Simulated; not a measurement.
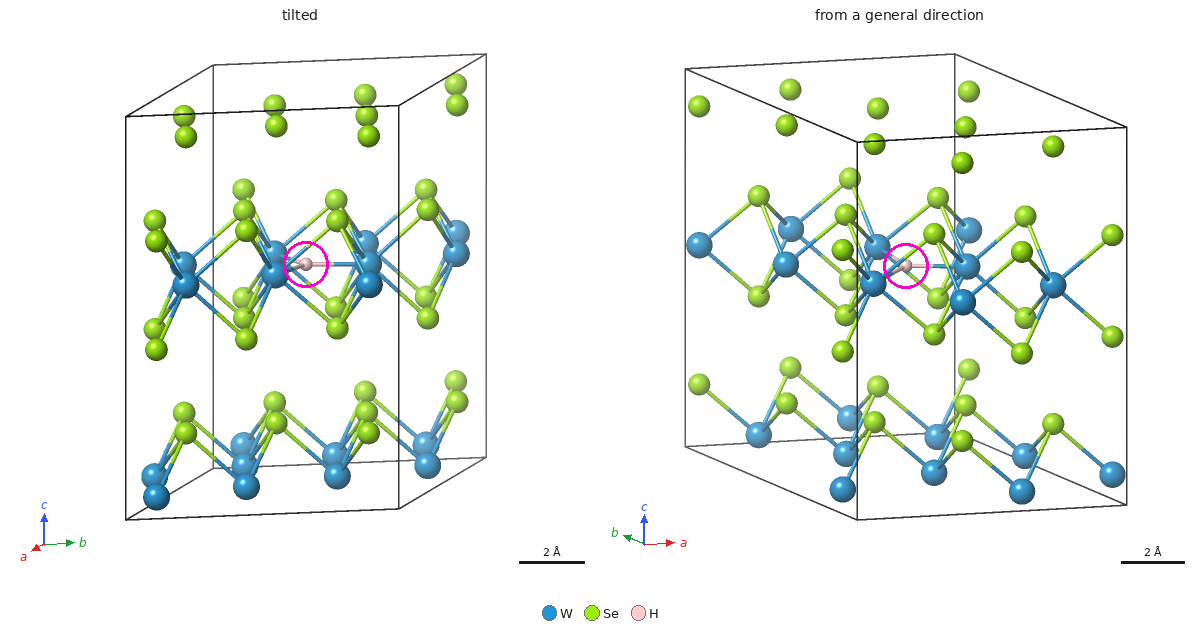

A ball-and-stick rendering, viewed slightly off an axis and from a general direction. The supercell is outlined; an atom on or near a face, edge or corner is repeated at each equivalent position. The host is WSe2, in a cell of 42 sites, and the cell carries a charge of -1. A ring marks the defect's site.

Question: Spot the defect.

Answer: An interstitial hydrogen atom. It is bonded to three W in a trigonal planar arrangement at about 1.9 Å. Some metal-metal contacts may not be counted.

The atoms were relaxed in the host's cell with DFT PBE+D3(BJ), scalar-relativistic, plane waves, PAW.

The PBE+D3(BJ) relaxation behind this took 85 s of wall time on 4 threads of Intel Xeon 6975P-C (Granite Rapids). Shared machine; development build.
